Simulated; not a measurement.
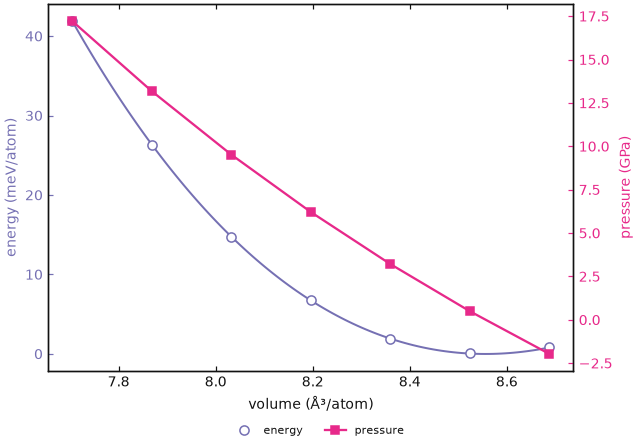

The plot gives the computed energy and pressure against volume for MnH₂O₂, space group P-3m1 (No. 164).

Cell as given: a = 3.250 Å, b = 3.250 Å, c = 4.480 Å, α = 90.00°, β = 90.00°, γ = 120.00°; 5 atoms.

Method: all-electron LAPW DFT, collinear spins; energies at scaled volumes of the given cell, shape and fractions fixed, counted from the fit's minimum, third-order Birch-Murnaghan fit. Level: PBEsol, collinear spin.

```json
{"setting": "k mesh", "value": "9×9×6"}
{"setting": "occupations", "value": "Fermi–Dirac"}
{"setting": "smearing width", "value": "0.05 eV"}
{"setting": "potentials", "value": "all electron LAPW, scalar relativistic"}
{"setting": "program settings", "value": "basis error eV/atom 0.001"}
```

Question: What equilibrium volume and bulk modulus follow from the curve?

Answer: A third-order Birch–Murnaghan fit gives V0 = 8.56 Å³/atom, B0 = 133 GPa and B′ = 4.1.

Question: Read off the course of the pressure.

Answer: It falls from 17.22 GPa at volume 7.7043 Å³/atom to −1.97 GPa at 8.6878 Å³/atom, and changes sign near 8.56 Å³/atom.

Keep in mind: the atomic fractions, and in a volume scan the shape, are frozen while scaling, which makes layered, chain and framework solids too stiff.

The PBEsol equation of state behind this (5 atoms in its input) needed 9.3 min of wall time on 4 threads of Intel Xeon at 2.5 GHz (Skylake/Cascade Lake). The host was shared with other jobs. The program was a development build.
